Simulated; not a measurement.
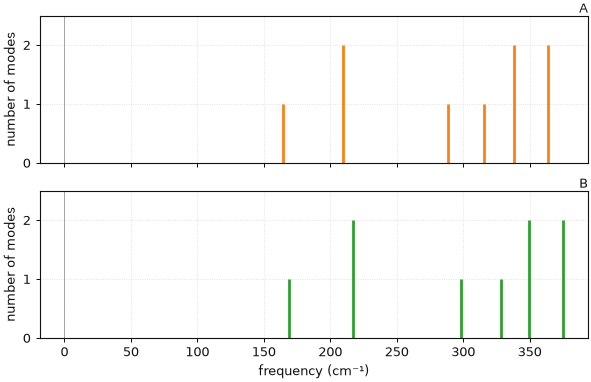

The figure compares two calculations of the zone-centre optical phonon frequencies (the three acoustic modes are left out). The first is for TaAl₃, space group I4/mmm (No. 139).

Cell as given: a = 4.969 Å, b = 4.969 Å, c = 4.969 Å, α = 135.39°, β = 135.39°, γ = 64.93°; 4 atoms.

Method: harmonic phonon frequencies at the zone centre with atoms at rest in the given cell, without the long-range term of polar modes, the three translations left out, imaginary frequencies are negative; plane waves with PAW datasets, Γ-centred k mesh. Level: LDA, no spin polarisation.

```tsv
setting	value
wave cutoff	420 eV
k mesh	16×16×16
occupations	Fermi–Dirac
smearing width	0.15 eV
volume relative to the relaxed cell	0.98
phonon method	linear response
```

In the second, the cell is expanded by 2.0 % in volume, to 15.22 Å³/atom.

> Which of A and B is the second calculation, and what did the change do?

A. The highest mode falls from 375.2 to 363.5 cm⁻¹ (−3.1 %) and the lowest optical mode falls from 169.1 to 164.1 cm⁻¹ (−3.0 %). The shift of the highest mode amounts to a Grüneisen parameter of 1.57.

For both, limits of the calculation: metal sensitive to the k mesh.

Cost: of two timed runs behind this (LDA phonon), the shorter took 7.7 min of wall time and the longer 7.8 min, on one thread of Arm Neoverse V1. Launch command: `dft run input.yaml --threads 1 --pin off --max-ram 3072MiB --backend cpu --events-out ev --progress --plain --runs-dir out`. The hosts were shared, and the program was a development build.
